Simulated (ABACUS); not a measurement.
**Electronic-structure run of Re**

Re (P6₃/mmc, 2 atoms in the cell), computed with Kohn-Sham DFT of a periodic cell, r2SCAN, SG15 ONCV 1.2 PBE, no spin polarisation (ABACUS 3.10.1).

The structure derives from an entry of the Crystallography Open Database. It belongs to a series of runs on one base structure; here: bands on the converged density.

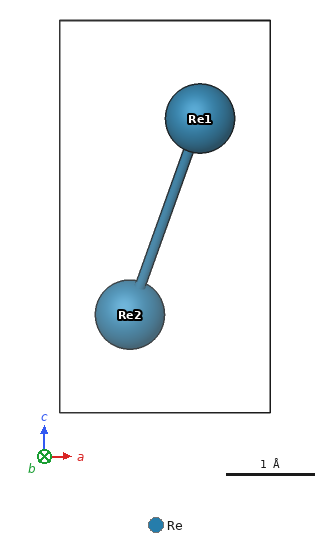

The structure (ball-and-stick view of the cell of the calculation, along the b axis; atoms are numbered from 1 in the order of the input). Near neighbours in the crystal (not all of them lie inside the picture): Re has 12 Re at 2.74 to 2.76 Å.

**The input**
```
INPUT_PARAMETERS
suffix              Re
calculation         nscf
basis_type          pw
pseudo_dir          ./
symmetry            -1
dft_functional      MGGA_X_R2SCAN+MGGA_C_R2SCAN
ecutwfc             84.0
pseudo_rcut         10
nspin               1
nbands              25
ks_solver           dav
smearing_method     fd
smearing_sigma      0.00367493
scf_thr             1e-08
scf_nmax            100
mixing_type         broyden
mixing_beta         0.7
mixing_tau          1
init_chg            file
pw_diag_thr         1e-07
out_band            1
kpar                4
```

**File STRU**
```
ATOMIC_SPECIES
Re 186.2070 Re_ONCV_PBE-1.2.upf

LATTICE_CONSTANT
1.8897261246

LATTICE_VECTORS
2.7608000000 0.0000000000 0.0000000000
-1.3804000000 2.3909229348 0.0000000000
0.0000000000 0.0000000000 4.4582000000

ATOMIC_POSITIONS
Direct

Re
0.0
2
0.6666666667 0.3333333333 0.7500000000 1 1 1
0.3333333333 0.6666666667 0.2500000000 1 1 1
```

**File KPT**
```
K_POINTS
12
Line
0.00000000 0.00000000 0.00000000 10 // G
0.50000000 0.00000000 0.00000000 10 // M
0.33333333 0.33333333 0.00000000 10 // K
0.00000000 0.00000000 0.00000000 10 // G
0.00000000 0.00000000 0.50000000 10 // A
0.50000000 0.00000000 0.50000000 10 // L
0.33333333 0.33333333 0.50000000 10 // H
0.00000000 0.00000000 0.50000000 1 // A
0.50000000 0.00000000 0.50000000 10 // L
0.50000000 0.00000000 0.00000000 1 // M
0.33333333 0.33333333 0.00000000 10 // K
0.33333333 0.33333333 0.50000000 1 // H
```

Machine: 4 threads of AMD EPYC (Zen 5), 16 GiB of memory available, shared host.

Command:
```bash
OMP_NUM_THREADS=1 mpirun -np 4 abacus > log
```

**The program's output**
```
ABACUS v3.10.1

               Atomic-orbital Based Ab-initio Computation at UStc

 ------------------------------------------------------------------------------------

 READING GENERAL INFORMATION
                           global_out_dir = OUT.Re/
                           global_in_card = INPUT
                               pseudo_dir = ./
                              orbital_dir =
                                    DSIZE = 4
                                    GSIZE = 1

 READING UNITCELL INFORMATION
                                    ntype = 1
                  lattice constant (Bohr) = 1.88973
              lattice constant (Angstrom) = 1

 READING ATOM TYPE 1
                               atom label = Re
                      L=0, number of zeta = 1
                      L=1, number of zeta = 1
                      L=2, number of zeta = 1
             number of atom for this type = 2

                        TOTAL ATOM NUMBER = 2
DIRECT COORDINATES
    atom                   x                   y                   z     mag                  vx                  vy                  vz
taud_Re1            0.6666666667        0.3333333333        0.7500000000  0.0000        0.0000000000        0.0000000000        0.0000000000
taud_Re2            0.3333333333        0.6666666667        0.2500000000  0.0000        0.0000000000        0.0000000000        0.0000000000

                          Volume (Bohr^3) = 198.59
                             Volume (A^3) = 29.4279

 Lattice vectors: (Cartesian coordinate: in unit of a_0)
              +2.7608                  +0                  +0
              -1.3804            +2.39092                  +0
                   +0                  +0             +4.4582
 Reciprocal vectors: (Cartesian coordinate: in unit of 2 pi/a_0)
            +0.362214           +0.209124                  -0
                   -0           +0.418249                  -0
                   +0                  -0           +0.224306
 The esolver type has been set to : ksdft_pw

                PAO radial cut off (Bohr) = 10

 Read in pseudopotential file is Re_ONCV_PBE-1.2.upf
                     pseudopotential type = NC
          exchange-correlation functional = PBE
                 nonlocal core correction = 0
                        valence electrons = 15
                                     lmax = 3
                           number of zeta = 0
                     number of projectors = 8
                           L of projector = 0
                           L of projector = 0
                           L of projector = 1
                           L of projector = 1
                           L of projector = 2
                           L of projector = 2
                           L of projector = 3
                           L of projector = 3
 XC functional updated to : MGGA_X_R2SCAN+MGGA_C_R2SCAN
          exchange-correlation functional = MGGA_X_R2SCAN+MGGA_C_R2SCAN
     initial pseudo atomic orbital number = 0

 SETUP THE ELECTRONS NUMBER
            electron number of element Re = 15
      total electron number of element Re = 30
            AUTOSET number of electrons:  = 30
                           occupied bands = 15
                                   NBANDS = 25
                                   NLOCAL = 18

%%%%%%%%%%%%%%%%%%%%%%%%%%%%%%%%%%%%%%%%%%%%%%%%%%%%%%%%%%%%%%%%%%%%%%%%%%%%%%%%%%%%%%%%%%%%%%%%%%%%%%%%%%
 Warning: the number of valence electrons in pseudopotential > 7 for Re: [Xe] 4f14 5d5 6s2
 Pseudopotentials with additional electrons can yield (more) accurate outcomes, but may be less efficient.
 If you're confident that your chosen pseudopotential is appropriate, you can safely ignore this warning.
%%%%%%%%%%%%%%%%%%%%%%%%%%%%%%%%%%%%%%%%%%%%%%%%%%%%%%%%%%%%%%%%%%%%%%%%%%%%%%%%%%%%%%%%%%%%%%%%%%%%%%%%%%

 SETUP THE PLANE WAVE BASIS
 energy cutoff for charge/potential (unit:Ry) = 336
            fft grid for charge/potential = [ 32, 32, 50 ]
                        fft grid division = [ 1, 1, 1 ]
        big fft grid for charge/potential = [ 32, 32, 50 ]
                                     nbxx = 51200
                                     nrxx = 51200

 SETUP PLANE WAVES FOR CHARGE/POTENTIAL
                    number of plane waves = 20641
                         number of sticks = 637

 PARALLEL PW FOR CHARGE/POTENTIAL
     PROC   COLUMNS(POT)             PW
        1            637          20641
 --------------- sum -------------------
        1            637          20641
                            number of |g| = 1038
                                  max |g| = 30.388
                                  min |g| = 0

----------- Double Check Mixing Parameters Begin ------------
mixing_type: broyden
mixing_beta: 0.7
mixing_gg0: 1
mixing_gg0_min: 0.1
mixing_ndim: 8
----------- Double Check Mixing Parameters End ------------

 SETUP K-POINTS
                                    nspin = 1
                                   nkstot = 93
K-POINTS DIRECT COORDINATES
 KPOINTS    DIRECT_X    DIRECT_Y    DIRECT_Z  WEIGHT
       1  0.00000000  0.00000000  0.00000000  1.0000
       2  0.05000000  0.00000000  0.00000000  1.0000
       3  0.10000000  0.00000000  0.00000000  1.0000
       4  0.15000000  0.00000000  0.00000000  1.0000
       5  0.20000000  0.00000000  0.00000000  1.0000
       6  0.25000000  0.00000000  0.00000000  1.0000
       7  0.30000000  0.00000000  0.00000000  1.0000
       8  0.35000000  0.00000000  0.00000000  1.0000
       9  0.40000000  0.00000000  0.00000000  1.0000
      10  0.45000000  0.00000000  0.00000000  1.0000
      11  0.50000000  0.00000000  0.00000000  1.0000
      12  0.48333333  0.03333333  0.00000000  1.0000
      13  0.46666667  0.06666667  0.00000000  1.0000
      14  0.45000000  0.10000000  0.00000000  1.0000
      15  0.43333333  0.13333333  0.00000000  1.0000
      16  0.41666666  0.16666666  0.00000000  1.0000
      17  0.40000000  0.20000000  0.00000000  1.0000
      18  0.38333333  0.23333333  0.00000000  1.0000
      19  0.36666666  0.26666666  0.00000000  1.0000
      20  0.35000000  0.30000000  0.00000000  1.0000
      21  0.33333333  0.33333333  0.00000000  1.0000
      22  0.30000000  0.30000000  0.00000000  1.0000
      23  0.26666666  0.26666666  0.00000000  1.0000
      24  0.23333333  0.23333333  0.00000000  1.0000
      25  0.20000000  0.20000000  0.00000000  1.0000
      26  0.16666666  0.16666666  0.00000000  1.0000
      27  0.13333333  0.13333333  0.00000000  1.0000
      28  0.10000000  0.10000000  0.00000000  1.0000
      29  0.06666667  0.06666667  0.00000000  1.0000
      30  0.03333333  0.03333333  0.00000000  1.0000
[... 63 further k points ...]

           k-point number in this process = 24
       minimum distributed K point number = 23

[... K-POINTS CARTESIAN COORDINATES: 24 rows ...]

[... K-POINTS DIRECT COORDINATES: 24 rows ...]

 SETUP PLANE WAVES FOR WAVE FUNCTIONS
     energy cutoff for wavefunc (unit:Ry) = 84
              fft grid for wave functions = [ 32, 32, 50 ]
                    number of plane waves = 3345
                         number of sticks = 187

 PARALLEL PW FOR WAVE FUNCTIONS
     PROC   COLUMNS(POT)             PW
        1            187           3345
 --------------- sum -------------------
        1            187           3345

 SETUP NONLOCAL PSEUDOPOTENTIALS IN PLANE WAVE BASIS
 Re non-local projectors:
 projector 1 L=0
 projector 2 L=0
 projector 3 L=1
 projector 4 L=1
 projector 5 L=2
 projector 6 L=2
 projector 7 L=3
 projector 8 L=3
      TOTAL NUMBER OF NONLOCAL PROJECTORS = 64

 Init Non-Local PseudoPotential table :
 Init Non-Local-Pseudopotential done.

                                     npwx = 2607

 -------------------------------------------
 NONSELF-CONSISTENT
 -------------------------------------------
                                 init_chg = file
 try to read charge from file
 Read in the charge density: OUT.Re//Re-CHARGE-DENSITY.restart
 try to read kinetic energy density from file
 Read in the kinetic energy density: OUT.Re//Re-TAU-DENSITY.restart

 PW ALGORITHM --------------- ION=   1  ELEC=   1--------------------------------
 k(1/93) Iter steps (avg)=27 threshold=1e-07
 k(2/93) Iter steps (avg)=22 threshold=1e-07
 k(3/93) Iter steps (avg)=18 threshold=1e-07
 k(4/93) Iter steps (avg)=19 threshold=1e-07
 k(5/93) Iter steps (avg)=21 threshold=1e-07
 k(6/93) Iter steps (avg)=20 threshold=1e-07
 k(7/93) Iter steps (avg)=26 threshold=1e-07
 k(8/93) Iter steps (avg)=16 threshold=1e-07
 k(9/93) Iter steps (avg)=13 threshold=1e-07
 k(10/93) Iter steps (avg)=12 threshold=1e-07
 k(11/93) Iter steps (avg)=13 threshold=1e-07
 k(12/93) Iter steps (avg)=12 threshold=1e-07
 k(13/93) Iter steps (avg)=12 threshold=1e-07
 k(14/93) Iter steps (avg)=12 threshold=1e-07
 k(15/93) Iter steps (avg)=12 threshold=1e-07
 k(16/93) Iter steps (avg)=14 threshold=1e-07
 k(17/93) Iter steps (avg)=15 threshold=1e-07
 k(18/93) Iter steps (avg)=16 threshold=1e-07
 k(19/93) Iter steps (avg)=17 threshold=1e-07
 k(20/93) Iter steps (avg)=20 threshold=1e-07
 k(21/93) Iter steps (avg)=20 threshold=1e-07
 k(22/93) Iter steps (avg)=18 threshold=1e-07
 k(23/93) Iter steps (avg)=16 threshold=1e-07
 k(24/93) Iter steps (avg)=20 threshold=1e-07
[... levels at 24 k points of this process ...]

 Density error is 0.00000000000
                          Error Threshold = 1.00000000000e-07
----------------------------------------------------------
     Energy           Rydberg                 eV
----------------------------------------------------------
 E_KohnSham     -319.6840318796      -4349.5243931768
 E_KS(sigma->0) -319.6832301681      -4349.5134853323
 E_Harris       -319.6840318796      -4349.5243931768
 E_band         -12.7211256474       -173.0797937784
 E_one_elec     -43.6657153408       -594.1025358805
 E_Hartree      38.9643916849        530.1377460184
 E_xc           -34.3195342576       -466.9412186090
 E_Ewald        -280.6615705432      -3818.5965690167
 E_entropy(-TS) -0.0016034230        -0.0218156891
 E_descf        0.0000000000         0.0000000000
 E_exx          0.0000000000         0.0000000000
 E_Fermi        1.7660016619         24.0276852796
----------------------------------------------------------

 charge density convergence is achieved
 final etot is -4349.5243932 eV
 EFERMI = 24.027685280 eV

 STATE ENERGY(eV) AND OCCUPATIONS    NSPIN == 1
 1/24 kpoint (Cartesian) = 0.0000 0.0000 0.0000 (2599 pws)
       1       -58.3375      0.0215054
       2       -58.2024      0.0215054
       3       -19.8431      0.0215054
       4       -18.7051      0.0215054
       5       -18.7051      0.0215054
       6       -18.5186      0.0215054
       7       -18.5186      0.0215054
       8       -18.5033      0.0215054
       9        13.4589      0.0215054
      10        16.9776      0.0215054
      11        22.3880      0.0215054
      12        22.4051      0.0215054
      13        22.4051      0.0215054
      14        23.2822      0.0215054
      15        23.2822      0.0215054
      16        24.2641    0.000188393
      17        24.2641    0.000188393
      18        24.3991    1.27780e-05
      19        27.6158    1.46773e-33
      20        27.6158    1.46773e-33
      21        34.4396        0.00000
      22        37.9478        0.00000
      23        40.0021        0.00000
      24        41.6701        0.00000
      25        46.8508        0.00000

 2/24 kpoint (Cartesian) = 0.018111 0.010456 0.0000 (2581 pws)
       1       -58.3348      0.0215054
       2       -58.2012      0.0215054
       3       -19.8327      0.0215054
       4       -18.7294      0.0215054
       5       -18.7129      0.0215054
       6       -18.5440      0.0215054
       7       -18.5221      0.0215054
       8       -18.5076      0.0215054
       9        13.5685      0.0215054
      10        17.0805      0.0215054
      11        22.0436      0.0215054
      12        22.5031      0.0215054
      13        22.7087      0.0215054
      14        23.1991      0.0215054
      15        23.3748      0.0215053
      16        23.9486      0.0178381
      17        24.1784     0.00100587
      18        24.2448    0.000276122
      19        27.6753    4.46500e-34
      20        28.0891    1.13551e-37
      21        34.4426        0.00000
      22        38.1944        0.00000
      23        40.1586        0.00000
      24        41.8506        0.00000
      25        45.5855        0.00000

 3/24 kpoint (Cartesian) = 0.036221 0.020912 0.0000 (2603 pws)
       1       -58.3269      0.0215054
       2       -58.1976      0.0215054
       3       -19.8022      0.0215054
       4       -18.7998      0.0215054
       5       -18.7353      0.0215054
       6       -18.6170      0.0215054
       7       -18.5326      0.0215054
       8       -18.5204      0.0215054
       9        13.8893      0.0215054
      10        17.3738      0.0215054
      11        21.6325      0.0215054
      12        22.7943      0.0215054
      13        22.9039      0.0215054
      14        23.0949      0.0215054
      15        23.1038      0.0215054
      16        23.6495      0.0214942
      17        23.9484      0.0178506
      18        24.0815     0.00546687
      19        27.8283    2.09228e-35
      20        29.1259    1.12219e-46
      21        34.4231        0.00000
      22        38.8912        0.00000
      23        40.5853        0.00000
      24        42.3940        0.00000
      25        44.1507        0.00000

 4/24 kpoint (Cartesian) = 0.054332 0.031369 0.0000 (2607 pws)
       1       -58.3144      0.0215054
       2       -58.1922      0.0215054
       3       -19.7531      0.0215054
       4       -18.9092      0.0215054
       5       -18.7694      0.0215054
       6       -18.7286      0.0215054
       7       -18.5496      0.0215054
       8       -18.5419      0.0215054
       9        14.3973      0.0215054
      10        17.8034      0.0215054
      11        21.2069      0.0215054
      12        22.1538      0.0215054
      13        22.6159      0.0215054
      14        23.2706      0.0215054
      15        23.4830      0.0215050
      16        23.6316      0.0214976
      17        23.8504      0.0209019
      18        24.0965     0.00433336
      19        28.0227    4.28580e-37
      20        30.3567    2.28774e-57
      21        34.3278        0.00000
      22        39.8805        0.00000
      23        41.0543        0.00000
      24        43.0956        0.00000
      25        43.2577        0.00000

 5/24 kpoint (Cartesian) = 0.072443 0.041825 0.0000 (2593 pws)
       1       -58.2982      0.0215054
       2       -58.1857      0.0215054
       3       -19.6877      0.0215054
       4       -19.0465      0.0215054
       5       -18.8657      0.0215054
       6       -18.8112      0.0215054
       7       -18.5722      0.0215054
       8       -18.5718      0.0215054
       9        15.0498      0.0215054
      10        18.2449      0.0215054
      11        20.8800      0.0215054
      12        21.2550      0.0215054
      13        22.3092      0.0215054
      14        23.2822      0.0215054
      15        23.5808      0.0215026
      16        23.9172      0.0193794
      17        24.0065      0.0129944
      18        24.6985    3.20785e-08
      19        28.2142    9.31418e-39
      20        31.6472    1.41431e-68
      21        34.1338        0.00000
      22        40.5302        0.00000
      23        40.8195        0.00000
      24        43.0930        0.00000
      25        43.2059        0.00000

 6/24 kpoint (Cartesian) = 0.090553 0.052281 0.0000 (2597 pws)
       1       -58.2798      0.0215054
       2       -58.1790      0.0215054
       3       -19.6096      0.0215054
       4       -19.1981      0.0215054
       5       -19.0134      0.0215054
       6       -18.8563      0.0215054
       7       -18.6114      0.0215054
       8       -18.5971      0.0215054
       9        15.7814      0.0215054
      10        18.4842      0.0215054
      11        20.4484      0.0215054
      12        20.8064      0.0215054
      13        22.1410      0.0215054
      14        22.9400      0.0215054
      15        23.3048      0.0215054
      16        24.6768    4.94506e-08
      17        24.7104    2.52835e-08
      18        25.4282    1.47181e-14
      19        28.3772    3.57063e-40
      20        32.9299    1.02025e-79
      21        33.8717    6.73825e-88
      22        39.6130        0.00000
      23        40.0175        0.00000
      24        41.8578        0.00000
      25        43.8467        0.00000

[... levels at 18 further k points ...]

 --------------------------------------------
 !FINAL_ETOT_IS -4349.524393176846 eV
 --------------------------------------------

 Output bands in file: OUT.Re/BANDS_1.dat
```

**Standard output**
```
ABACUS v3.10.1

               Atomic-orbital Based Ab-initio Computation at UStc

 dft_functional readin is: MGGA_X_R2SCAN+MGGA_C_R2SCAN
 dft_functional in pseudopot file is: PBE
 Please make sure this is what you need

%%%%%%%%%%%%%%%%%%%%%%%%%%%%%%%%%%%%%%%%%%%%%%%%%%%%%%%%%%%%%%%%%%%%%%%%%%%%%%%%%%%%%%%%%%%%%%%%%%%%%%%%%
 Warning: the number of valence electrons in pseudopotential > 7 for Re: [Xe] 4f14 5d5 6s2
 Pseudopotentials with additional electrons can yield (more) accurate outcomes, but may be less efficient.
 If you're confident that your chosen pseudopotential is appropriate, you can safely ignore this warning.
%%%%%%%%%%%%%%%%%%%%%%%%%%%%%%%%%%%%%%%%%%%%%%%%%%%%%%%%%%%%%%%%%%%%%%%%%%%%%%%%%%%%%%%%%%%%%%%%%%%%%%%%%

 UNIFORM GRID DIM        : 32 * 32 * 50
 UNIFORM GRID DIM(BIG)   : 32 * 32 * 50
func,idMGGA_X_R2SCAN 497
func,idMGGA_C_R2SCAN 498
 ---------------------------------------------------------
 ---------------------------------------------------------
 SPIN    KPOINTS         PROCESSORS  THREADS
 1       93              4           4
 ---------------------------------------------------------
 Use plane wave basis
 ---------------------------------------------------------
 ELEMENT NATOM       XC
 Re      2
 ---------------------------------------------------------
 Initial plane wave basis and FFT box
 ---------------------------------------------------------
 -------------------------------------------
 NONSELF-CONSISTENT :
 -------------------------------------------
 START CHARGE      : file
 ITER       ETOT/eV          EDIFF/eV         DRHO         DKIN     TIME/s
 DA1     -4.34952439e+03   0.00000000e+00   0.0000e+00   0.0000e+00   6.85
```

**Key numbers**

- outcome: converged
- space group (tolerance 0.01 Å): P6₃/mmc (194)
- electrons treated: 30
- Fermi energy of the self-consistent step: 24.028 eV
- wall time: 7.2 s (CPU time 28 s)
- peak memory: 0.4 GiB

**Remarks**

Spin–orbit coupling is left out, which matters for Re.
